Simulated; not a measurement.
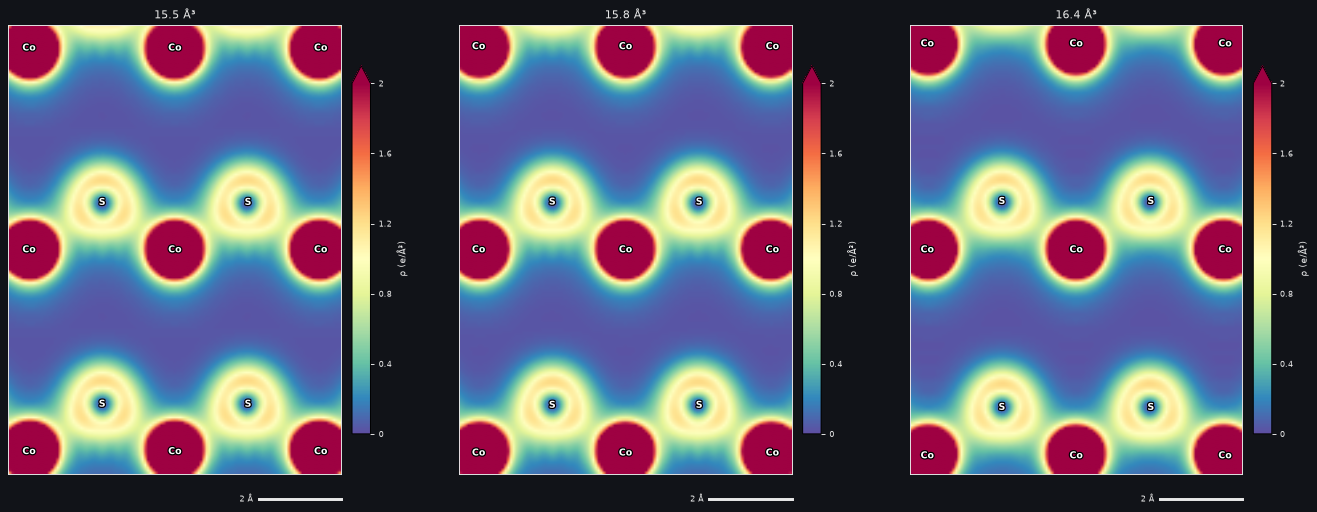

CoS. The valence charge density (pseudo) of cells scaled evenly to different volumes (given per atom above each panel), on the (100) plane of each (indices in the axes of the cell below), at one length scale and on one colour scale.

A structure from a database of computed crystals, not necessarily the ambient phase; spin-polarised.

Method: Kohn-Sham DFT of a periodic cell, PBE, built-in PAW.

Core electrons are frozen (PAW), and the valence fields are smoothed inside the atomic spheres.

The largest cell:

```cif
data_structure
_symmetry_space_group_name_H-M 'P 1'
_symmetry_Int_Tables_number 1
_cell_length_a 3.6944
_cell_length_b 3.6944
_cell_length_c 5.1112
_cell_angle_alpha 90.000
_cell_angle_beta 90.000
_cell_angle_gamma 90.000
_cell_volume 69.76
loop_
_atom_site_label
_atom_site_type_symbol
_atom_site_fract_x
_atom_site_fract_y
_atom_site_fract_z
_atom_site_occupancy
Co1 Co 0.50000 0.50000 0.00000 1
Co2 Co 0.00000 0.00000 0.00000 1
S1 S 0.00000 0.50000 0.23491 1
S2 S 0.50000 0.00000 0.76509 1
```

| volume (Å³/atom) | Co–S contact in the plane (Å) | ρ at its midpoint (e/Å³) | pressure (GPa) | largest moment (μB) | 
| --- | --- | --- | --- | --- |
| 15.47 | 2.117 | 0.778 | 12.2 | 0.42 | 
| 15.80 | 2.132 | 0.756 | 8.8 | 0.43 | 
| 16.45 | 2.161 | 0.717 | 3.1 | 0.45 | 
| 16.78 | 2.175 | ? | ? | ? | 
| 17.44 | 2.203 | 0.662 | −3.5 | 0.48 | 

Question: What values belong in the row with question marks?

Answer: Over the known rows ln ρ falls by 1.87 per Å of Co–S distance (a least-squares line), which gives 0.698 e/Å³ at 2.175 Å; the calculation gives 0.698 e/Å³. For the pressure, a straight line in volume between the neighbouring rows gives 0.9 GPa; the calculation gives 0.6. For the largest moment, a straight line in volume between the neighbouring rows gives 0.46 μB; the calculation gives 0.46.

Timing: 5 timed runs behind this (PBE single point; inputs of 4 atoms) took 6.1 to 8.9 s of wall time each (median 7.9 s), on 2 threads of Arm Neoverse V2. Launch command: `dft run input.yaml --threads 2 --pin off --max-ram 5120MiB --backend cpu --events-out ev --progress --plain --runs-dir out`. The hosts were shared, so the times are rough. The program was a development build.
